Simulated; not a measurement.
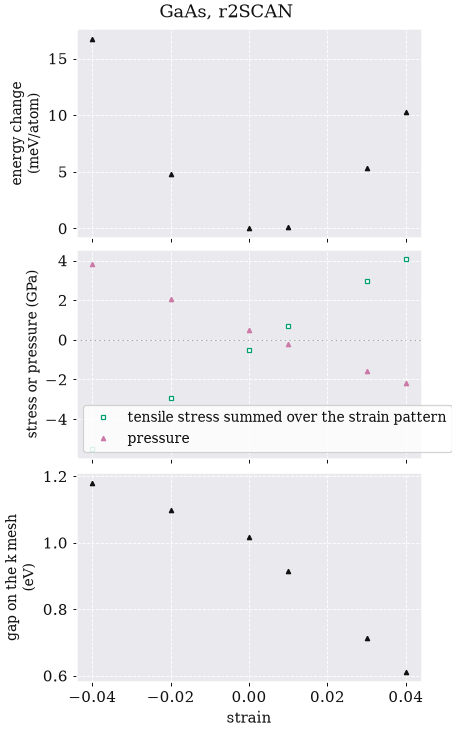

The picture above shows the energy change, tensile stress summed over the strain pattern, pressure and gap on the k mesh against strain for GaAs, space group F-43m (No. 216).

Structure:
```
CELL_PARAMETERS angstrom
0.00000 2.82685 2.82685
2.82685 0.00000 2.82685
2.82685 2.82685 0.00000
ATOMIC_POSITIONS crystal
Ga 0.00000 0.00000 0.00000
As 0.75000 0.75000 0.75000
```

Computed with an electronic-structure code: homogeneous strain of a crystal along one Voigt pattern with engineering shear, fractional coordinates fixed, by plane-wave density functional theory with PAW datasets, free energies less that of the undisturbed cell, pressure positive in compression; scalar-relativistic. Level: r2SCAN, no spin polarisation.

- wave cutoff: 500 eV
- k mesh: 8×8×8
- occupations: Gaussian
- smearing width: 0.05 eV
- k shift: (0, 0, 0) (mesh steps)
- start: as given
- strain pattern: (0, 0, 1, 0, 0, 0) (xx yy zz yz xz xy with engineering shear)

At which strain is the energy change least?

The lowest computed point is at strain 0.00 (0.00 meV/atom).

What does the tensile stress summed over the strain pattern do across the range?

It rises from −5.517 GPa at strain −0.04 to 4.058 GPa at 0.04, and changes sign near 0.00.

Caveats: reference crystal is not relaxed.

Cost: 6 of the runs behind this (r2SCAN single point; inputs of 2 atoms) took 11 to 21 s of wall time each (median 12 s), on one thread of AMD EPYC (Zen 3), where recorded. Launch command of the longest: `dft run input.yaml --threads 1 --pin off --max-ram 2560MiB --backend cpu --events-out ev --progress --plain --runs-dir out`. Some hosts were shared, so the times are rough. The program was a development build.
